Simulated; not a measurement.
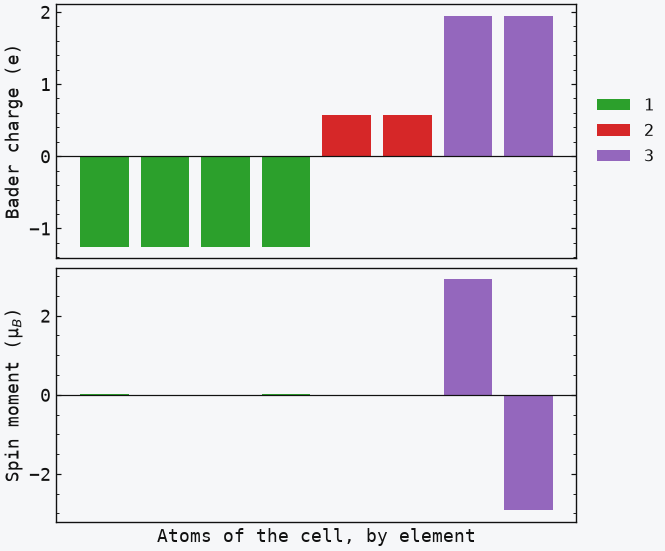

Bader charges of the atoms (positive: electrons lost), with their spin moments below.

Calculation on CrCuO₂, space group P6_3/mmc, 8 atoms in the cell, a database entry, rescaled.

Level of theory: DFT with r2SCAN, PAW plane waves, Ueff = 5.57 eV on Cr d; Ueff = 6.22 eV on Cu d, spin-polarised, 9×9×2 k mesh.

### Which number is which element?

1 is O; 2 is Cu; 3 is Cr. The Bader charges are Cr +1.95 e, Cu +0.57 e and O −1.26 e.

The run behind this (8 atoms in its input) took 8.5 min (wall time) on one thread (processor not recorded). The program was a development build.
